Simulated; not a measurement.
Geometry relaxation, with input and output: Si₄C₄N (part 4 of 4)

Si₄C₄N (slab, 9 atoms in the cell); DFT PBE, scalar-relativistic, plane waves, PAW, PAW set soft_1, spin-polarised; cutoff 420 eV, 9×5×1 k-mesh, Gaussian smearing of 0.05 eV, collinear spins. The structure derives from an entry of the Crystallography Open Database. The input holds or restrains some coordinates.

Geometry of the input (Å; fractional positions):
```
3.0920  0.0000  0.0000
0.0000  5.0738  0.0000
0.0000  0.0000  18.9687
Si 0.0000  0.9954  0.2109
C  0.0000  0.6196  0.2109
Si 0.5000  0.4954  0.2579
C  0.5000  0.1196  0.2579
Si 0.5000  0.9937  0.3565
C  0.5000  0.6250  0.3569
Si 0.0000  0.4651  0.3853
C  0.0000  0.1238  0.3937
N  0.5000  0.6238  0.4218
```

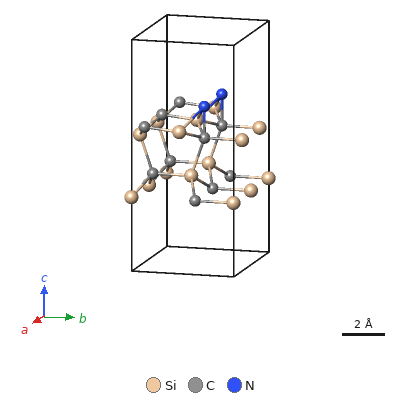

Fig. 1: The geometry at step 4 of the log (ball-and-stick view of the 2 × 1 repeat of the cell, with the vacuum cut short, seen slightly off an axis).

## File populations.tsv
```
# site	symbol	l	j	q_up	q_dn
# orbitals = lowdin
# n_electrons = 37.000000
# spilling = 0.014576
0	Si	0_3S	-	0.558622	0.558624
0	Si	1_3P	-	1.000194	1.000204
1	C	0_2S	-	0.627721	0.627720
1	C	1_2P	-	1.779056	1.779043
2	Si	0_3S	-	0.492361	0.492362
2	Si	1_3P	-	1.016638	1.016638
3	C	0_2S	-	0.607839	0.607839
3	C	1_2P	-	1.834410	1.834403
4	Si	0_3S	-	0.467464	0.467465
4	Si	1_3P	-	0.990384	0.990385
5	C	0_2S	-	0.556714	0.556714
5	C	1_2P	-	1.791775	1.791768
6	Si	0_3S	-	0.425038	0.425039
6	Si	1_3P	-	0.955563	0.955566
7	C	0_2S	-	0.599775	0.599773
7	C	1_2P	-	1.804250	1.804214
8	N	0_2S	-	0.832296	0.832296
8	N	1_2P	-	1.890287	1.890262
```

## Trajectory as extended XYZ (Å, eV, eV/Å), 6 frames, from step=1 to step=6
```
9
Lattice="3.0920 0.0000 0.0000 0.0000 5.0738 0.0000 0.0000 0.0000 18.9687" Properties=species:S:1:pos:R:3:forces:R:3 step=1 energy=-3922.66493
Si    0.0000    5.0507    4.0000    0.0000  -1.8402   2.0360
C     0.0000    3.1436    4.0000    0.0000   1.0901   1.6268
Si    1.5460    2.5138    4.8926    0.0000   0.0388  -2.9806
C     1.5460    0.6066    4.8926    0.0000   0.4998  -1.3817
Si    1.5460    5.0417    6.7629    0.0000   1.3714  -1.0999
C     1.5460    3.1713    6.7699    0.0000   3.0793 -13.8637
Si    0.0000    2.3596    7.3095    0.0000  -1.3114   2.9338
C     0.0000    0.6282    7.4687    0.0000  -1.1474  -0.3396
N     1.5460    3.1652    8.0019    0.0000  -1.7804  13.0692
9
Lattice="3.0920 0.0000 0.0000 0.0000 5.0738 0.0000 0.0000 0.0000 18.9687" Properties=species:S:1:pos:R:3:forces:R:3 step=2 energy=-3923.67296
Si    0.0000    5.0507    4.0000    0.0000  -1.8870   2.0170
C     0.0000    3.1436    4.0000    0.0000   1.0997   1.6133
Si    1.5460    2.5138    4.8926    0.0000   0.1556  -2.8661
C     1.5460    0.6066    4.8926    0.0000   0.4875  -1.3186
Si    1.5460    5.0417    6.7629    0.0000   0.8175  -0.6286
C     1.5460    3.1713    6.7699    0.0000   2.5489  -7.4272
Si    0.0000    2.3596    7.3095    0.0000  -0.4982   3.4234
C     0.0000    0.6282    7.4687    0.0000  -1.1282  -0.5553
N     1.5460    3.1652    8.1134    0.0000  -1.5959   5.7423
9
Lattice="3.0920 0.0000 0.0000 0.0000 5.0738 0.0000 0.0000 0.0000 18.9687" Properties=species:S:1:pos:R:3:forces:R:3 step=3 energy=-3924.04227
Si    0.0000    5.0507    4.0000    0.0000  -1.9130   2.0074
C     0.0000    3.1436    4.0000    0.0000   1.0989   1.6035
Si    1.5460    2.5138    4.8926    0.0000   0.2527  -2.8240
C     1.5460    0.6066    4.8926    0.0000   0.4741  -1.2628
Si    1.5460    5.0417    6.7629    0.0000   0.4443  -0.2838
C     1.5460    3.1713    6.7699    0.0000   2.1620  -4.3268
Si    0.0000    2.3596    7.3095    0.0000   0.0677   3.7851
C     0.0000    0.6282    7.4687    0.0000  -1.1174  -0.6985
N     1.5460    3.1652    8.2129    0.0000  -1.4692   1.9998
9
Lattice="3.0920 0.0000 0.0000 0.0000 5.0738 0.0000 0.0000 0.0000 18.9687" Properties=species:S:1:pos:R:3:forces:R:3 step=4 energy=-3924.12054
Si    0.0000    5.0507    4.0000    0.0000  -1.9263   2.0100
C     0.0000    3.1436    4.0000    0.0000   1.0932   1.5986
Si    1.5460    2.5138    4.8926    0.0000   0.3186  -2.8227
C     1.5460    0.6066    4.8926    0.0000   0.4644  -1.2140
Si    1.5460    5.0417    6.7629    0.0000   0.1883  -0.0245
C     1.5460    3.1713    6.7699    0.0000   1.8772  -2.6672
Si    0.0000    2.3596    7.3095    0.0000   0.4547   4.0573
C     0.0000    0.6282    7.4687    0.0000  -1.1031  -0.7991
N     1.5460    3.1652    8.3046    0.0000  -1.3669  -0.1384
9
Lattice="3.0920 0.0000 0.0000 0.0000 5.0738 0.0000 0.0000 0.0000 18.9687" Properties=species:S:1:pos:R:3:forces:R:3 step=5 energy=-3924.12105
Si    0.0000    5.0507    4.0000    0.0000  -1.9255   2.0095
C     0.0000    3.1436    4.0000    0.0000   1.0935   1.5988
Si    1.5460    2.5138    4.8926    0.0000   0.3142  -2.8217
C     1.5460    0.6066    4.8926    0.0000   0.4654  -1.2176
Si    1.5460    5.0417    6.7629    0.0000   0.2061  -0.0434
C     1.5460    3.1713    6.7699    0.0000   1.8974  -2.7724
Si    0.0000    2.3596    7.3095    0.0000   0.4279   4.0376
C     0.0000    0.6282    7.4687    0.0000  -1.1042  -0.7920
N     1.5460    3.1652    8.2973    0.0000  -1.3748   0.0012
9
Lattice="3.0920 0.0000 0.0000 0.0000 5.0738 0.0000 0.0000 0.0000 18.9687" Properties=species:S:1:pos:R:3:forces:R:3 step=6 energy=-3924.12105
Si    0.0000    5.0507    4.0000    0.0000  -1.9255   2.0095
C     0.0000    3.1436    4.0000    0.0000   1.0935   1.5988
Si    1.5460    2.5138    4.8926    0.0000   0.3142  -2.8217
C     1.5460    0.6066    4.8926    0.0000   0.4654  -1.2176
Si    1.5460    5.0417    6.7629    0.0000   0.2061  -0.0434
C     1.5460    3.1713    6.7699    0.0000   1.8974  -2.7724
Si    0.0000    2.3596    7.3095    0.0000   0.4279   4.0376
C     0.0000    0.6282    7.4687    0.0000  -1.1042  -0.7920
N     1.5460    3.1652    8.2973    0.0000  -1.3748   0.0012
```

## Key numbers

| quantity | value |
| --- | --- |
| outcome | converged under the restraints of the input |
| electrons treated | 37 |
| free energy | −3924.1210 eV |
| work function, top face | 6.63 eV |
| work function, bottom face | 4.92 eV |
| Fermi energy | −1.026 eV |
| gap on the k-point mesh | none (metallic) |
| net moment of the cell | 0.00 μB |
| integrated absolute moment | 0.00 μB |
| final volume | 297.59 Å³ |
| work function (upper face) | 6.63 eV |
| largest force (length of the vector) at the end, held atoms and coordinates included | 4.060 eV/Å |
| hardware | 2 threads of Intel Xeon (Granite Rapids), 32 GiB of memory available, shared host |
| wall time | 1.7 min (CPU time 3.4 min) |
| peak memory | 0.64 GiB |

## Notes

The electronic state found may not be the lowest one. Notes on the run: starting moments were lost or changed; the exchange-correlation potential is rough where the density is thin.
